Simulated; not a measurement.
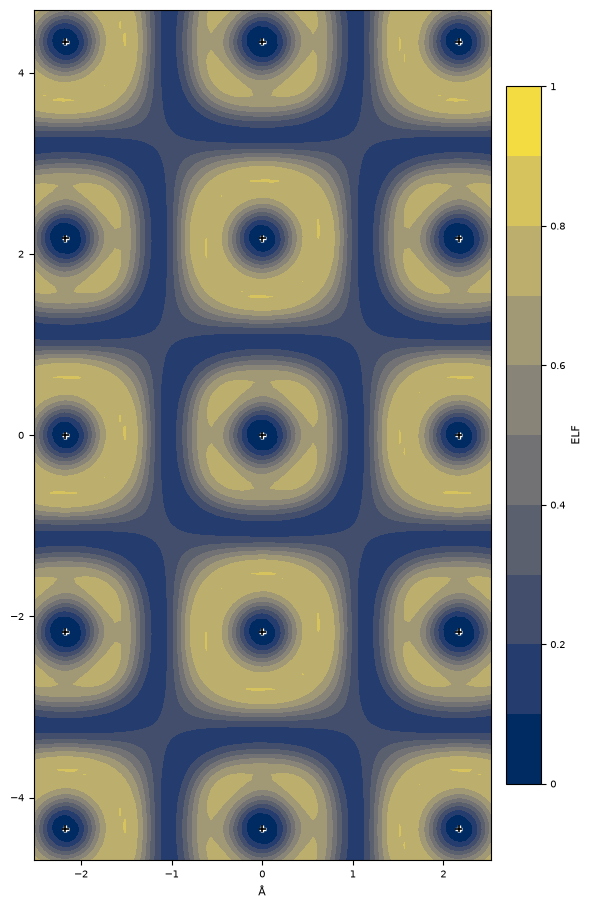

The ELF on a plane through atoms (crosses mark nuclei in the plane).

The calculation used DFT, PBEsol, PAW with the program's default frozen-core files, scalar-relativistic.

Candidates:
A. NbRu, a = 3.12 Å, b = 3.12 Å, c = 3.18 Å, α = 90.00°, β = 90.00°, γ = 90.00°. Space group P4/mmm; changed on purpose from its base cell (equal xx and yy strain of -2 %, PAW files); computed without spin polarisation.
B. TaN, a = 4.34 Å, b = 4.34 Å, c = 4.34 Å, α = 90.00°, β = 90.00°, γ = 90.00°. Space group Fm-3m; computed pressure about 8 GPa in this cell.
C. Ru, a = 2.68 Å, b = 2.68 Å, c = 4.28 Å, α = 90.00°, β = 90.00°, γ = 120.00°. Space group P6₃/mmc; changed on purpose from its base cell (equal xx and yy strain of -1 %, PAW files); computed without spin polarisation.

Which candidate gave the map?

Candidate B: TaN on the (001) plane of the conventional cell, which holds Ta and N. Ta–N (2.17 Å): the ELF peaks at about 0.80 in the valence shell of N, 0.7 Å from its nucleus, and is about 0.15 at the midpoint (no localised pair shows between them). Ta–Ta (3.07 Å): the ELF is about 0.20 at the midpoint: no shared electron pair shows on this line.

Run times: 3 timed runs behind this (inputs of 2 atoms) needed 2.5 to 3.9 s of wall time each, on one thread of Arm Neoverse V2 or Intel Xeon 6975P-C (Granite Rapids). Launch command: `dft run input.yaml --threads 1 --pin off --max-ram 3072MiB --backend cpu --events-out ev --progress --plain --runs-dir out`. The hosts were shared with other jobs. The program was a development build.
